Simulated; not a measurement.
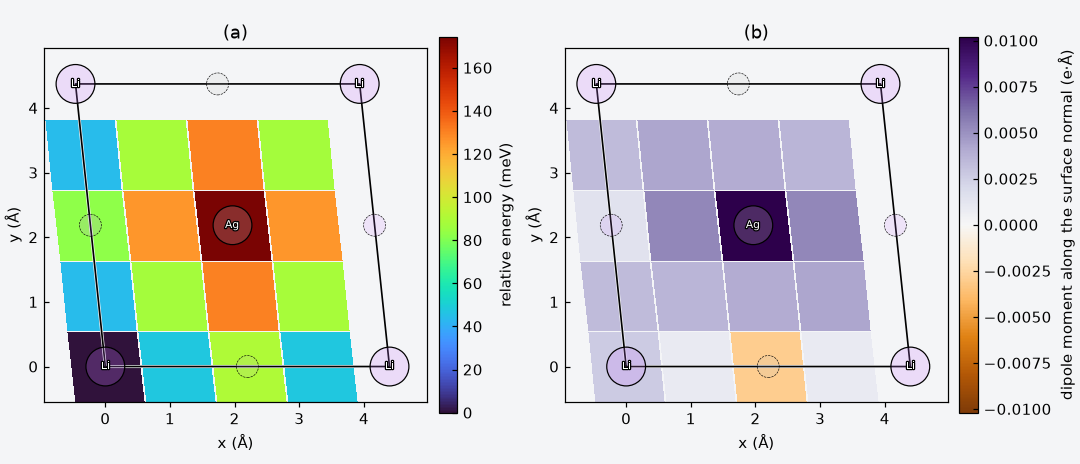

CO on a LiAg(110) slab cut from the I4_1/amd phase, its upper half relaxed before the scan (8 atoms of substrate and one adsorbate in a 1 × 1 cell). 
- CO (O end down) is moved over the surface cell at a fixed height above a rigid substrate; the origin of the map has the adsorbate above Li7; the height is held at 2.70 Å.
- Places are given modulo a cell vector. The map is drawn in real space over the plane of the surface.
- Grid: 4 × 4 points; 10 points were computed and 6 follow by symmetry.
- Energies are in meV, from the lowest grid point.
- With one adsorbate in each 1 × 1 cell, its nearest image is 4.4 Å away, so neighbouring adsorbates interact. At a fixed height the lowest place need not be the adsorption site. The runs have no spin polarisation; a magnetic state may lie lower.
- Computed with DFT PBE+D3(BJ), scalar-relativistic, plane waves, PAW. Settings: cutoff 420 eV, k-mesh 6×6×1, gaussian smearing 0.1 eV, no spin polarisation.

Panel (a) is the energy; panel (b) is the computed dipole moment along the surface normal, in e·Å.

Drawn: one coloured cell a grid point, labelled circles for the atoms of the top layer and small ones for the second layer, the outline of one cell of the plane.

### How does the dipole moment along the surface normal vary over the map, and what is it at the lowest grid point?

It runs from 0.00 e·Å at a fourfold hollow (Ag–Ag–Li–Li) over a second-layer Ag atom, (2/4, 0/4) of the cell vectors to 0.01 e·Å at the top site over a surface Ag atom, (2/4, 2/4) of the cell vectors. At the lowest grid point, the top site over a surface Li atom, (0/4, 0/4) of the cell vectors, it is 0.00 e·Å.

Timing: the run behind this (10 atoms in its input) took 13 min of wall time on one thread of Arm Neoverse V1. Launch command: `dft run input.yaml --threads 1 --pin off --max-ram 3072MiB --backend cpu --events-out ev --progress --plain --runs-dir out`. The host was shared with other jobs. The program was a development build.
